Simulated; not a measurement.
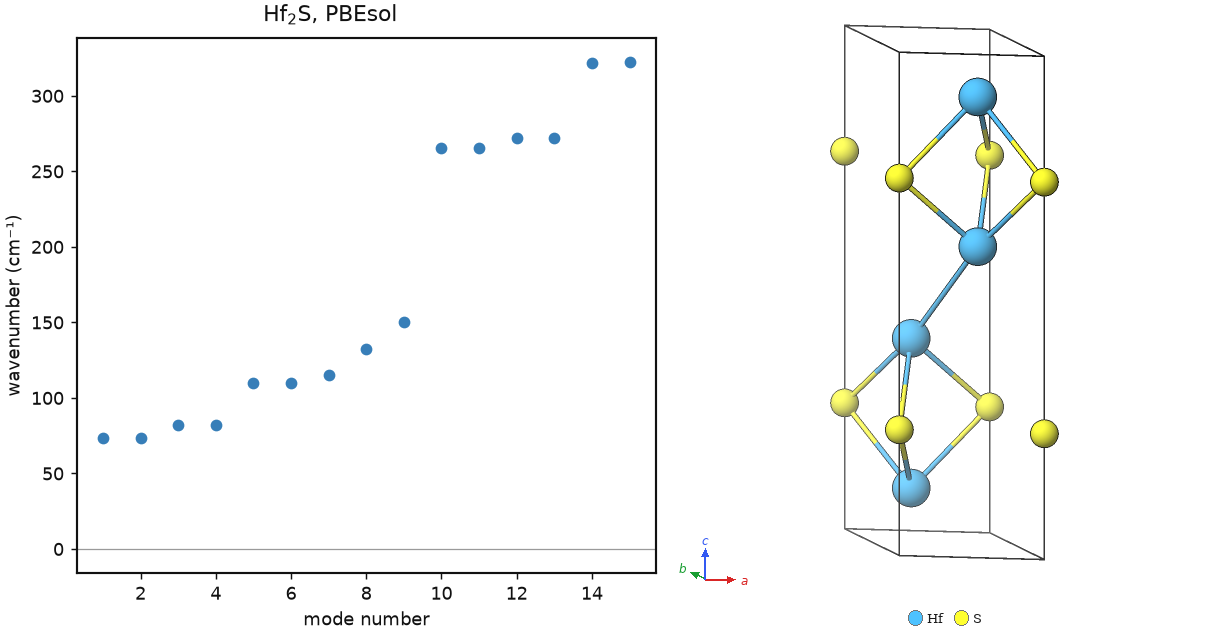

The plot gives the computed zone-centre optical phonon frequencies (the three acoustic modes are left out) for Hf₂S, space group P6_3/mmc (No. 194). The conventional cell is drawn beside the plot.

Structure:
```yaml
crystal:
  lattice:
    - [3.34017, 0.00000, 0.00000]
    - [-1.67008, 2.89267, 0.00000]
    - [0.00000, 0.00000, 11.70915]
  atoms:
    - { symbol: Hf, position: [0.66667, 0.33333, 0.89871] }
    - { symbol: Hf, position: [0.33333, 0.66667, 0.39871] }
    - { symbol: Hf, position: [0.66667, 0.33333, 0.60129] }
    - { symbol: Hf, position: [0.33333, 0.66667, 0.10129] }
    - { symbol: S, position: [0.00000, 0.00000, 0.75000] }
    - { symbol: S, position: [0.00000, 0.00000, 0.25000] }
```

Computed with an electronic-structure code: harmonic phonon frequencies at the zone centre with atoms at rest in the given cell, without the long-range term of polar modes, the three translations left out, imaginary frequencies are negative; plane waves with PAW datasets, Γ-centred k mesh. Level: PBEsol, no spin polarisation.

- wave cutoff: 420 eV
- k mesh: 12×12×4
- occupations: Fermi–Dirac
- smearing width: 0.15 eV
- pressure: 0 GPa
- phonon method: linear response

This calculation gives: highest mode 322.4 cm⁻¹ and lowest optical mode 73.5 cm⁻¹.

Now the cell is compressed by 2.0 % in volume, to 18.48 Å³/atom, with its shape relaxed. How do these quantities change?

The highest mode rises from 322.4 to 334.0 cm⁻¹ (+3.6 %) and the lowest optical mode rises from 73.5 to 74.2 cm⁻¹ (+1.0 %). The shift of the highest mode amounts to a Grüneisen parameter of 1.75.

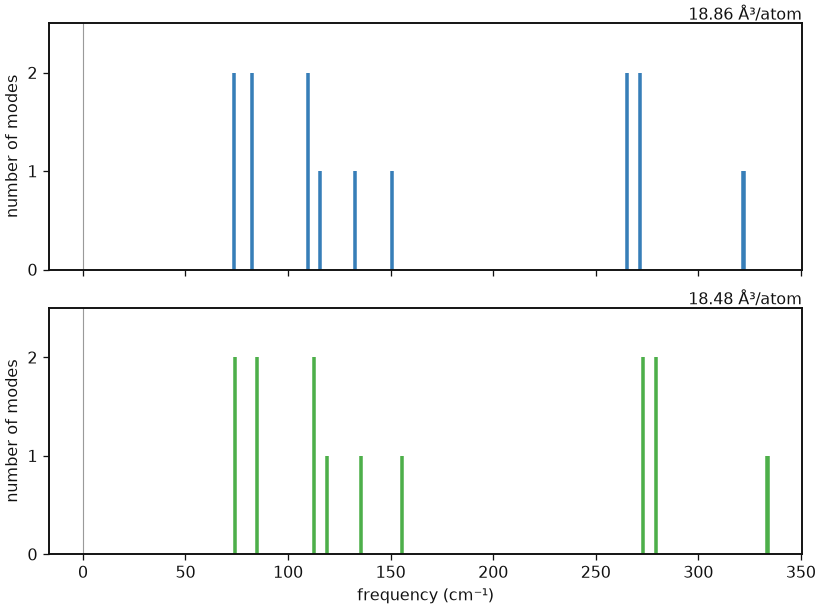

The two results together.

For both, limits of the calculation: metal sensitive to the k mesh.

Run times: of two timed runs behind this (PBEsol phonon), the shorter took 6.2 min of wall time and the longer 8.7 min, on 2 threads of Intel Xeon Platinum 8259CL (Skylake/Cascade Lake). Launch command of the longer: `dft run input.yaml --threads 2 --pin off --max-ram 6144MiB --backend cpu --events-out ev --progress --plain --runs-dir out`. The hosts were shared with other jobs. The program was a development build.
